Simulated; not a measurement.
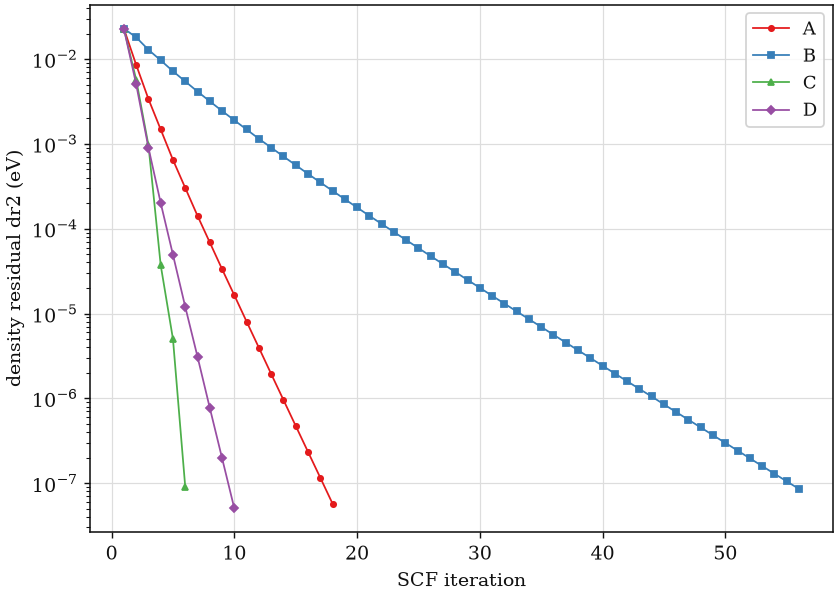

Several SCF runs on one cell, each with SCF settings of its own.
The run: CsB₃H₃ (Fm-3m, 14 atoms in the cell), by DFT, r2SCAN, PAW, plane waves, scalar-relativistic; cutoff 500 eV, 3×3×3 k-mesh, Fermi–Dirac smearing of 0.05 eV.
All start from atomic densities corrected by a trained network.
Iteration limit: 70.

A: linear mixing, beta 0.3, no preconditioner
B: linear mixing, beta 0.1, no preconditioner
C: Anderson, beta 0.5, backtracking line search
D: linear mixing, beta 0.5, no preconditioner

### How did each run end?

Run C converged in 6 iterations. Run D converged in 10 iterations. Run A converged in 18 iterations. Run B converged in 56 iterations.

### Which setting needs the fewest iterations here?

Run C (Anderson, beta 0.5, backtracking line search), with 6 against 10 for the next.

The converged runs agree in energy within 1 meV per atom.

Cost: 4 timed runs behind this (inputs of 14 atoms) needed 5.4 to 21 s of wall time each, on 2 threads of Arm Neoverse V1. The hosts were shared with other jobs. The program was a development build.
